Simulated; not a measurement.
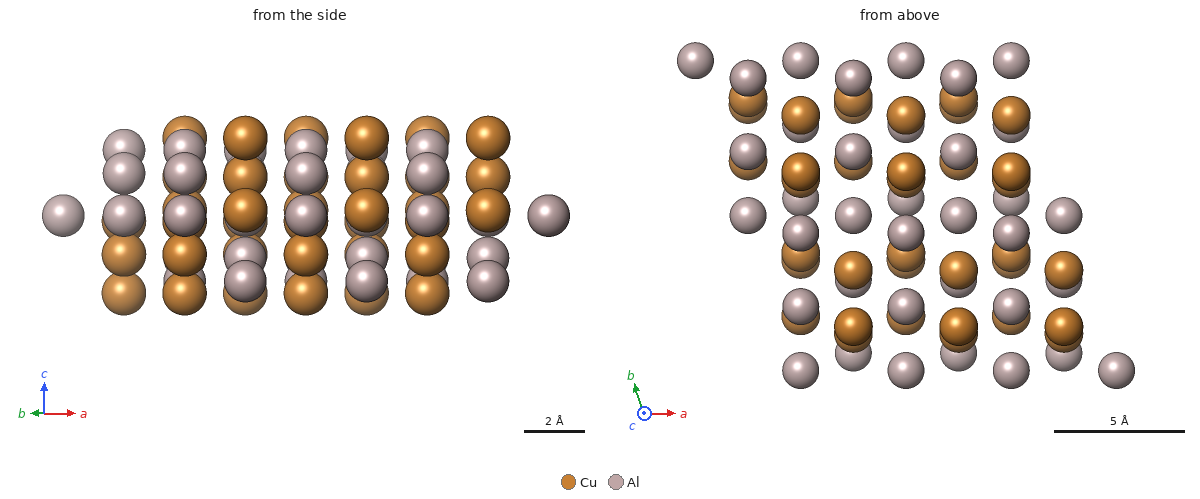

A spheres-only picture of a periodic slab, seen from the side and from above. The surface normal points up in side views; the vacuum is left out. 3×2 cells are drawn in the plane, with atoms at the edges repeated.

The cell holds 5 Al, 6 Cu. The slab was cut from bulk AlCu (C2/m).

**Give the thickness from the bottom atom to the top atom.**

About 5 Å from the lowest to the highest atom.

**On which plane does the slab lie?**

(0 0 1).

Its origin is a structure based on an entry of the Crystallography Open Database, from which, or from its relaxed cell, a slab was cut. The atoms were relaxed in a fixed cell with DFT PBEsol, scalar-relativistic, plane waves, PAW.

The PBEsol relaxation behind this needed 26 min of wall time on one thread of Intel Xeon at 2.5 GHz (Skylake/Cascade Lake). Shared host; development build.
